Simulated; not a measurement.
**FeCO$_{3}$: density, localisation and related maps**

Input

```
crystal:
  lattice:
    - [2.3368174389, 1.3491621774, 4.9644651851]
    - [-2.3368174389, 1.3491621774, 4.9644651851]
    - [0.0, -2.6983243547, 4.9644651851]
  atoms:
    - { symbol: Fe, position: [0.0, 0.0, 0.0], spin: 3.71 }
    - { symbol: Fe, position: [0.5, 0.5, 0.5], spin: 3.71 }
    - { symbol: C, position: [0.25, 0.25, 0.25] }
    - { symbol: C, position: [0.75, 0.75, 0.75] }
    - { symbol: O, position: [0.5263511114, 0.9736488886, 0.25] }
    - { symbol: O, position: [0.25, 0.5263511114, 0.9736488886] }
    - { symbol: O, position: [0.9736488886, 0.25, 0.5263511114] }
    - { symbol: O, position: [0.4736488886, 0.0263511114, 0.75] }
    - { symbol: O, position: [0.75, 0.4736488886, 0.0263511114] }
    - { symbol: O, position: [0.0263511114, 0.75, 0.4736488886] }
basis:
  ecutwfc: 420
kpoints:
  mp_grid: { grid: [12, 12, 12] }
  band_path:
    path:
      - [[0.0, 0.0, 0.0], [0.5, 0.5, 0.5], [0.78409627, 0.21590373, 0.5]]
      - [[0.5, -0.21590373, 0.21590373], [0.5, 0.0, 0.0], [0.0, 0.0, 0.0], [0.35795186, -0.35795186, 0.0]]
      - [[0.64204814, 0.0, 0.35795186], [0.5, 0.0, 0.5], [0.0, 0.0, 0.0]]
    npoints: 14
hamiltonian:
  xc: pbesol
scf:
  occupations: { method: gaussian, width: 0.1 }
  n_extra_bands: 25
output:
  forces: true
  stress: true
  eigenvalues: true
  populations: true
  dos: { projected: true, de: 0.02, nscf_kmesh: { grid: [18, 18, 18] } }
  bader: true
  write_density: true
  write_potential: true
  elf: true
  volumetric_format: npy
magnetization:
  spin_polarized: true
checkpoint:
  read: start.run
  write: ck
  compress: false
  write_wavefunctions: false
  write_every: 100000
```

Launched as:

```sh
dft run input.yaml --threads 2 --pin off --max-ram 5120MiB --backend cpu --events-out ev --progress --plain --runs-dir out
```

Below, planes, directions and counts refer to the conventional cell (a = 4.67 Å, b = 4.67 Å, c = 14.89 Å, α = 90.00°, β = 90.00°, γ = 120.00°).

Space group R-3c; spin-polarised.

These are results of DFT PBEsol, scalar-relativistic, plane waves, PAW, not measurements.

In a PAW calculation such maps are meaningful between the atoms, not at the nuclei.

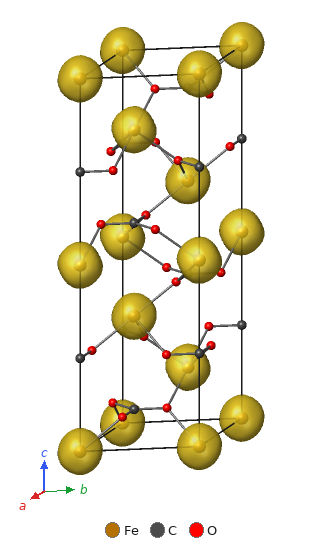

Figure 1. Isosurfaces of the magnetisation density (up minus down) at +0.2 (yellow) and −0.2 e/Å³ (cyan), seen slightly off an axis. Sticks mark near contacts.

Which atoms carry the moments, and with what signs?

Answer. The spin density sits on Fe: +3.4 μB (×6) in one cell of 30 atoms, with smaller moments on other sites: O (up to +0.07 μB): parallel moments (a ferromagnetic arrangement) in this solution. The cell of the calculation (10 atoms) carries 8.0 μB of net spin moment. Only one sign reaches the isovalue.

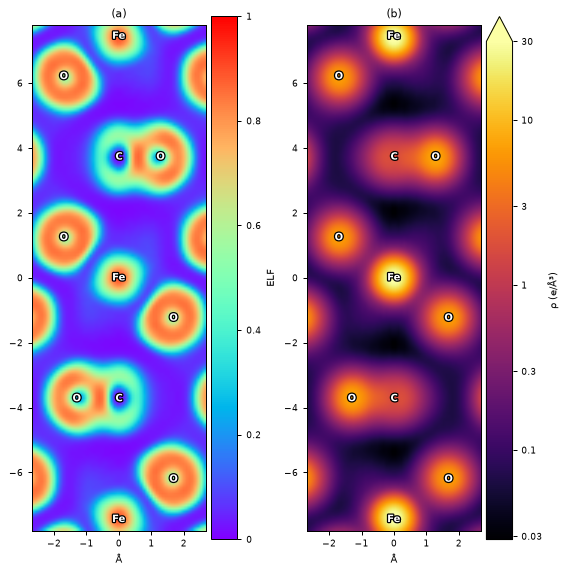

Figure 2. (a) ELF; (b) valence pseudo-density on the (010) plane of the conventional cell.

What does the map show?

Answer. The plane passes through Fe, C and O nuclei. C–O (1.29 Å): ρ is about 2.8 e/Å³ halfway; the ELF peaks at about 0.85 between the atoms. Fe–O (2.11 Å): the density is about 0.44 e/Å³ at the midpoint; the ELF peaks at about 0.85 in the valence shell of O, 0.6 Å from its nucleus, and is about 0.15 at the midpoint (no localised pair shows between them). Between the atoms the lowest density in this plane is 0.03 e/Å³. The features right at Fe lie inside the PAW spheres, where the map follows smoothed inner orbitals and isn't to be read closely.

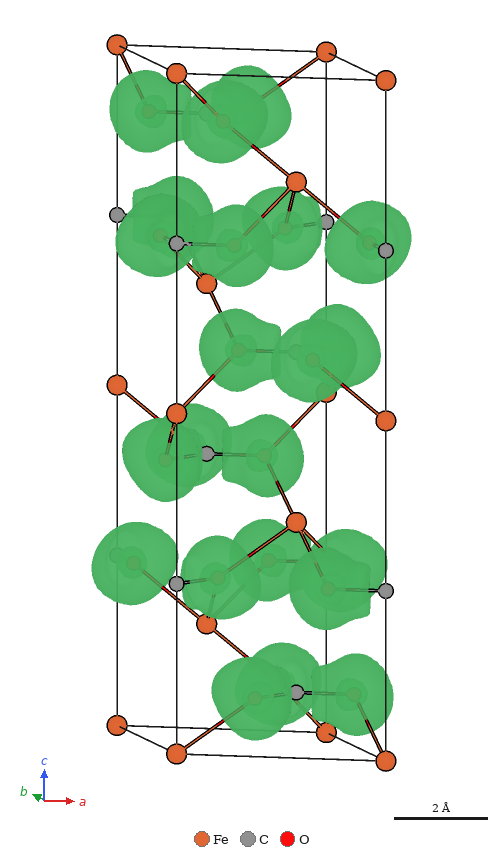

Figure 3. Isosurface of the electron localisation function at 0.65 (green), seen slightly off an axis. Only the valence region is drawn (cores and ρ < 0.01 e/Å³ removed). Sticks mark near contacts.

Describe the localisation domains.

Answer. The ELF exceeds this value in 18 regions on O in which the atom's valence shell and bonds are merged, counted in one cell of 30 atoms. Any copies at cell faces, edges or corners count once.

Does the calculation give a band gap?

Answer. It has no gap at the Fermi level in this calculation; for some compounds with open d or f shells that is a failure of the functional, or of the magnetic order tried, and not a property.

How much charge does the calculation move between the atoms?

Answer. Electrons move from Fe and C towards O. Bader charges: Fe +1.45, C +2.20 and O −1.22 e.

Cost: a run of the calculation behind this (10 atoms in its input, 2 SCF iterations) took 4.9 min of wall time on 2 threads of Intel Xeon Platinum 8488C (Sapphire Rapids), with a peak memory of 2.8 GiB. The host was shared, so the time is rough. The program was a development build.
